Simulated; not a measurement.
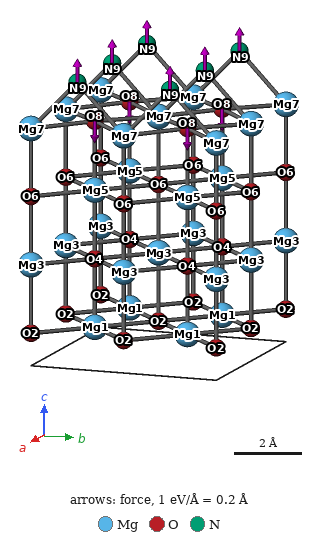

Starting geometry of a slab of composition Mg4NO4 (cut from the Fm-3m phase) with the computed forces as purple arrows. Style: ball-and-stick. Shown: the 2 × 2 repeat of the cell, outlined in the plane, without the vacuum, slightly off an axis.

Case: N put at a hollow Mg-Mg site. The slab is the (1 0 0) face of MgO with N on it. 4 atoms are held fixed.

Level of theory: DFT r2SCAN, scalar-relativistic, plane waves, PAW. (plane-wave cutoff 500 eV; k-point mesh 9 × 9 × 1; occupations gaussian; smearing width 0.05 eV; collinear spin; dipole correction; atoms relaxed in a fixed cell; force threshold 0.03 eV/Å; at most 70 steps)

Is this structure relaxed? If not, where do the atoms go?

Answer. It isn't relaxed: the largest force vector, on N9, is 3.74 eV/Å. The final displacements follow the starting forces only in part (cosine between the two patterns 0.74). The atom that moves furthest is N9 (1.01 Å along the normal (+c)). Largest moves by element: N 1.01 Å, Mg 0.02 Å, O 0.02 Å. The cell stays as it was. Among the contacts that change: Mg7–N9 2.128 → 2.918 Å, O6–Mg7 2.086 → 2.102 Å, Mg5–O8 2.120 → 2.109 Å. The energy falls by 1.107 eV per cell of the calculation in 6 accepted moves (7 points after the start). The largest force component left free by the constraints goes from 3.7 to 0.017 eV/Å. 1 step only repeated the SCF at the same geometry.

Limits of the set-up: the periodic images lie only 3.0 Å apart, so the values are limited by the cell's size.

The r2SCAN relaxation behind this (9 atoms in its input) needed 3.2 min (wall time) on 2 threads of AMD EPYC 9R45 (Zen 5), with a peak memory of 1.3 GiB. Command: `dft run input.yaml --threads 2 --pin off --max-ram 5120MiB --backend cpu --events-out ev --progress --plain --runs-dir out`. The host was shared with other jobs. The program was a development build.
